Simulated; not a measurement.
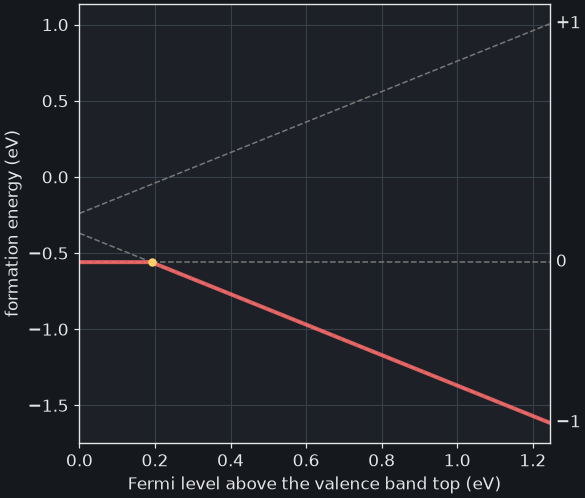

The picture above shows the formation energy of each charge state against the Fermi level for substitution (removed W, added Ta) in WSe₂. The thick line follows the lowest charge state; the axis spans the host's computed gap.

Cell as given: a = 3.279 Å, b = 3.279 Å, c = 7.006 Å, α = 90.00°, β = 90.00°, γ = 120.00°; 3 atoms.

Computed with an electronic-structure code: charge states of a point defect in a periodic supercell, each relaxed, energies over the elements' standard states with the Fermi level at the host's valence band top, point-charge and potential alignment terms added, no band filling term, levels over that top; plane waves with PAW datasets; energies extrapolated to zero smearing. Level: PBE with D3(BJ), allowed.

- host atoms in supercell: 36
- wave cutoff: 420 eV
- k mesh: 2×2×2
- occupations: Gaussian
- smearing width: 0.01 eV
- k shift: (0.5, 0.5, 0.5) (mesh steps)
- start displacement: 0.05 Å
- defect kind: substitution
- removed element: W
- added element: Ta
- defect place: (0, 0, 0) (fraction of the host cell vector)
- host gap: 1.245 eV
- static dielectric xx yy zz: (14.19, 14.19, 5.3)

> At which Fermi levels does the stable charge change?

The stable charge changes at 0.19 eV (0/−1) above the valence band top.

> Which charge is stable in p-type, intrinsic and n-type conditions?

Of the charges run, the lowest is 0 at the valence band top, −1 at mid-gap and −1 at the conduction band bottom, 1.25 eV higher.

> What is the formation energy at mid-gap?

With the Fermi level at mid-gap the formation energy is −1.0 eV against the elements' standard states.

Caveats: a crossing between the sampled k points may be missed; bands overlap; charged cell in a neutralising background; coarse k mesh; narrow smearing for a metal; random start near the defect, other minima possible; small supercell; starting moments lost.

Wall time of the runs with 36 atoms in the input: PBE+D3(BJ) single point, 14 s; PBE+D3(BJ) relaxation (3 runs), 75 s to 6.4 min each. They ran on 4 threads of Intel Xeon 6975P-C (Granite Rapids). Launch command: `dft run input.yaml --threads 4 --pin off --max-ram 10240MiB --backend cpu --events-out ev --progress --plain --runs-dir out`. The times give a sense of scale, and aren't a controlled comparison. The machines were shared, so the times are rough. The program was a development build.
